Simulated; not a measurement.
**A series of single points on CdSe**

System: CdSe (I-4m2, 2 atoms in the cell).
Method: DFT, PBE, all-electron PAW with datasets made for the crystal, scalar-relativistic, no spin polarisation.

The 6 runs differ only in the geometry, by a strain of the cell at fixed fractional positions. Against run 4, the strain is εzz = η. The structure derives from a Materials Project entry.

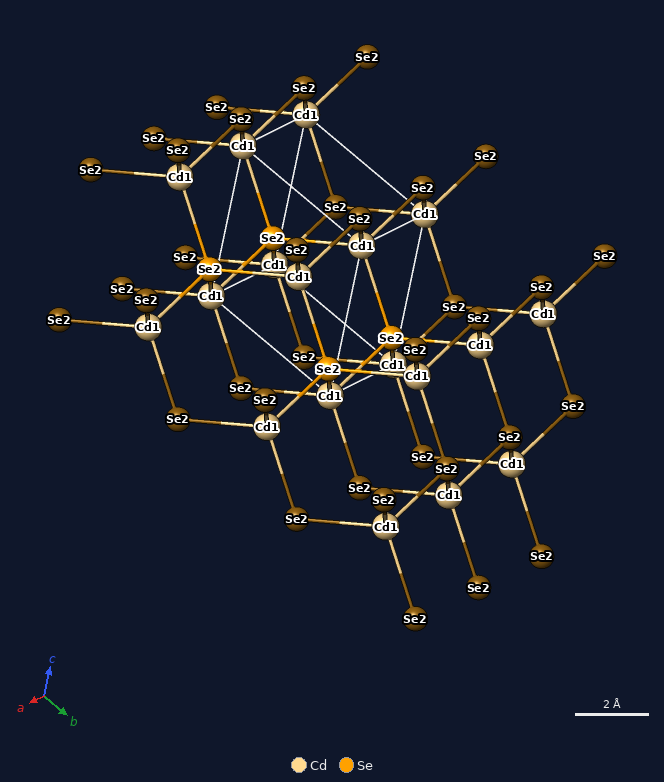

Figure 1. The structure of run 4 (ball-and-stick view of the reduced cell, repeated 2 × 2 × 1, seen slightly off an axis; neighbours outside the cell are drawn fainter; atoms are numbered from 1 in the order of the input).

**Input of run 4**
```yaml
crystal:
  lattice:
    - [0.0, 3.0702711986, 3.1009739106]
    - [3.0702711986, 0.0, 3.1009739106]
    - [3.0702711986, 3.0702711986, 0.0]
  atoms:
    - { symbol: Cd, position: [0.0, 0.0, 0.0] }
    - { symbol: Se, position: [0.25, 0.25, 0.25] }
kpoints:
  mp_grid: { grid: [8, 8, 8] }
scf:
  occupations: { method: fermi_dirac, width: 0.03 }
hamiltonian:
  xc: pbe
  pseudopotentials: { kind: all_electron, datasets: crystal }
output:
  forces: true
  stress: true
  eigenvalues: true
  efg: { contact_densities: true }
```

Command:
```bash
dft run input.yaml --threads 1 --pin off --max-ram 3072MiB --backend cpu --events-out ev --progress --plain --runs-dir out
```

Lattice vectors (Å) and fractional positions of run 4:
```
   0.000000    3.070271    3.100974
   3.070271    0.000000    3.100974
   3.070271    3.070271    0.000000
Cd  0.000000  0.000000  0.000000
Se  0.250000  0.250000  0.250000
```

Run 3 differs from it as follows:
```diff
-    - [0.0, 3.0702711986, 3.1009739106]
-    - [3.0702711986, 0.0, 3.1009739106]
+    - [0.0, 3.0702711986, 3.0395684866]
+    - [3.0702711986, 0.0, 3.0395684866]
```

**Results, with one run withheld**

| run | strain parameter η (%) | free energy per atom, from the lowest run given (meV) | pressure (GPa) |
| --- | --- | --- | --- |
| 1 | −3.9604 | 14.67 | 2.94 |
| 2 | −2.9703 | 9.46 | 2.37 |
| 3 | −1.9802 | ? | ? |
| 4 | 0.0000 | 0.71 | 0.80 |
| 5 | 0.9901 | 0.00 | 0.33 |
| 6 | 1.9802 | 0.39 | −0.12 |

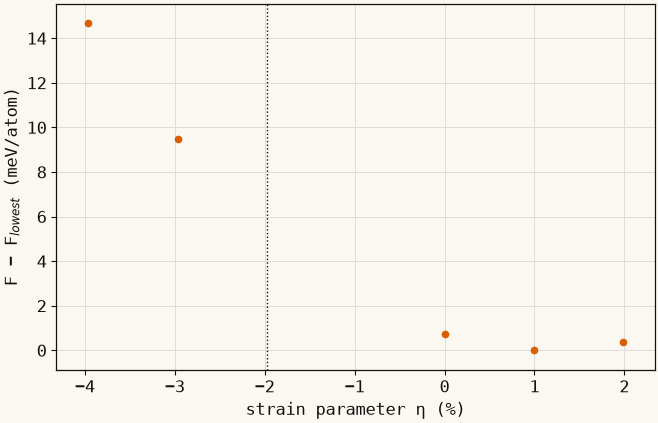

Figure 2. Free energy per atom of the runs given; the dotted line marks run 3.

Fit the runs given and predict run 3.

A cubic polynomial in the coordinate, fitted to the 5 runs given, misses them by at most 0.01 meV per atom. With x = η + 0.7921, it reads F = 2.0518 − 2.149 x + 0.56797 x² − 0.0033656 x³ (meV per atom). At run 3 it gives 5.41 meV per atom, and the run itself gives 5.41. The fit has its minimum at η = 1.1327 %.

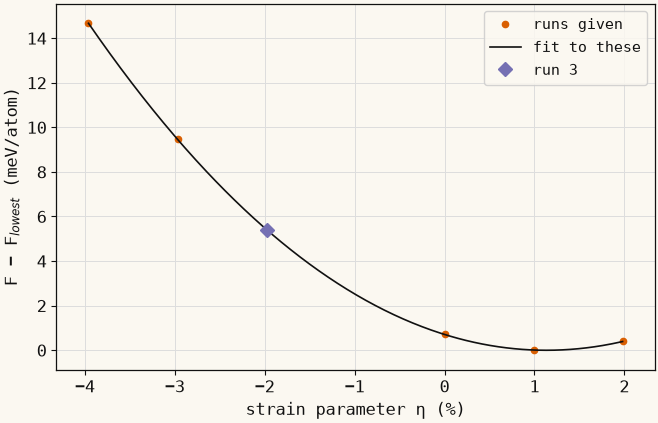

Figure 3. The fit and the withheld run.

**Output, shortened to warnings, some set-up lines, iterations and results (run 3)**
```
Basis set: ecut = 240 eV, 531 PW (Γ), exchange–correlation on 48×48×48 points (8 copies of the dense FFT grid, shifted against one another)
Symmetry: 8 space group operations
k-points: 59 of 512 (time reversal used)
Initial density: superposition of atomic densities (neutral atoms: chi_scale 0, normalization atom)
[...]
SCF iter   1: F=—  HF=-218362.738021 eV  |F-HF|=—  |Δ(HF+E_count)|=         —  Δρ=3.09e-2  dr2=1.12e0  ethr=6.03e-3  ⟨swp⟩=3.0  Hψ=4346  notcnv=0
SCF iter   2: F=—  HF=-218362.377043 eV  |F-HF|=—  |Δ(HF+E_count)|=   3.61e-1  Δρ=1.29e-2  dr2=7.49e-2  ethr=4.13e-4  ⟨swp⟩=2.2  Hψ=3492  notcnv=0  defer=5
SCF iter   3: F=—  HF=-218362.357331 eV  |F-HF|=—  |Δ(HF+E_count)|=   1.97e-2  Δρ=5.44e-3  dr2=1.24e-2  ethr=4.13e-4  ⟨swp⟩=3.1  Hψ=1911  notcnv=0  defer=3
SCF iter   4: F=—  HF=-218362.358999 eV  |F-HF|=—  |Δ(HF+E_count)|=   1.67e-3  Δρ=2.57e-3  dr2=2.65e-3  ethr=6.88e-5  ⟨swp⟩=3.1  Hψ=2246  notcnv=0  defer=4
SCF iter   5: F=—  HF=-218362.359615 eV  |F-HF|=—  |Δ(HF+E_count)|=   6.17e-4  Δρ=5.54e-4  dr2=1.24e-4  ethr=1.47e-5  ⟨swp⟩=3.0  Hψ=1607  notcnv=0  defer=1
SCF iter   6: F=—  HF=-218362.359615 eV  |F-HF|=—  |Δ(HF+E_count)|=   1.61e-7  Δρ=1.77e-4  dr2=1.03e-5  ethr=6.91e-7  ⟨swp⟩=2.9  Hψ=1789  notcnv=0
SCF iter   7: F=—  HF=-218362.359622 eV  |F-HF|=—  |Δ(HF+E_count)|=   6.95e-6  Δρ=2.13e-5  dr2=1.63e-7  ethr=5.71e-8  ⟨swp⟩=3.0  Hψ=1450  notcnv=0
SCF iter   8: F=-218362.359623 eV  HF=-218362.359623 eV  |F-HF|=9.52e-9  |Δ(HF+E_count)|=   1.59e-7  Δρ=3.29e-6  dr2=6.16e-9  ethr=9.07e-10  ⟨swp⟩=3.0  Hψ=1814  notcnv=0
SCF 1 converged in 8 iterations: F = -218362.359622 eV  dr2 = 6.16e-9
  Residual-converged pass: ⟨swp⟩=2.7  Hψ=1379  notcnv=0  max |occ|·‖R‖ = 5.2e-6 eV (tolerance 5.3e-6 eV)  dr2=6.30e-9  dr2_onsite=9.66e-9  max |Δocc| = 1.2e-14
SCF converged after 8 iterations
Free energy (F): -218362.359622 eV
Harris-Foulkes:  -218362.359622 eV  (|F-HF|=9.52e-9)
Internal energy: -218362.359621 eV  (E = F + TS)
E sigma→0 (E₀):  -218362.359622 eV
Entropy (-TS):   -0.000000 eV (-0.000 meV/atom)
Past the cutoff: the bands carry plane waves up to 1.75 times it, of which those up to 1.5 times it add -0.000368 eV an atom, each by itself; the spheres take 0.000428 eV an atom off the energy for waves past 1.75 times it
By the cutoff:   a pressure is off by up to 0.007 GPa (1.2 times the spheres' own share and the shells' term, over an atom's volume, and 0.004 GPa: a bound that held against runs at twice the plane waves)
Past the cutoffs: a stress includes 0.0016 GPa for waves and charges beyond them, in addition to the slope of what the spheres take
In the spheres:  the bands' charges fall short by 4.0e-6 e at most (sound up to 1e-3), those of shells solved beside the bands by 1.0e-7 e (sound up to 5e-4)
Fermi energy:    8.197612 eV
--- Per-component energies (eV) ---
  E_band       = 29.739981
  E_kinetic    = 206.620631
  E_local      = -3633.044879  (includes V_loc(G=0)·N_el)
  E_nonlocal   = 304.817309
  E_hartree    = 1761.663057
  E_xc         = -123.648330
  E_vxc        = -148.616887  (∫ρ·V_xc dr)
  E_paw        = -220861.886879  (= ΣΔE_a)
  E_vpaw       = -6784.626176  (= ΣTr[D̂ρ^β])
  E_ewald      = -2578.149754
  E_smearing   = -0.000000  (= −TS)
  E_closure    = 6561.269223  (closes the sum)
  Σ components = -218362.359622   (vs F -218362.359622, Δ=0.00e0)
  The terms above E_closure are by the made datasets' own strengths, without shells solved beside the bands.
--- Forces (eV/Å), atoms counted from 1 ---
  atom   1  Cd     0.00000000    -0.00000000    -0.00000000
  atom   2  Se    -0.00000000     0.00000000     0.00000000
  max |Σ_I F_I| component: 1.73e-17 eV/Å
--- Stress (GPa, compression-positive) ---
        1.769955      -0.000000       0.000000
       -0.000000       1.769955       0.000000
       -0.000000       0.000000       1.924521
  P = ⅓ Tr σ = 1.8215 GPa (18.215 kbar)
  It holds what live shells' own plane waves past their cutoff add
--- PAW observables at the nuclei: V_zz in 10²¹ V/m², potentials from the cell's mean, atoms counted from 1 ---
  atom   1  Cd V_zz =    +0.309211   η = 0.0000   by run symmetry: allowed
            electrostatic potential = -7703.891065 V   contact ρ = 1035890.587952 e/Å³
  atom   2  Se V_zz =    -0.402425   η = 0.0000   by run symmetry: allowed
[...]
```

Warnings of the run: the field gradients leave out spin–orbit coupling.

Run times: 6 timed runs behind this (inputs of 2 atoms) took 7.5 to 8.4 s of wall time each (median 7.9 s), on one thread of Intel Xeon Platinum 8488C (Sapphire Rapids). The hosts were shared with other jobs. The program was a development build.
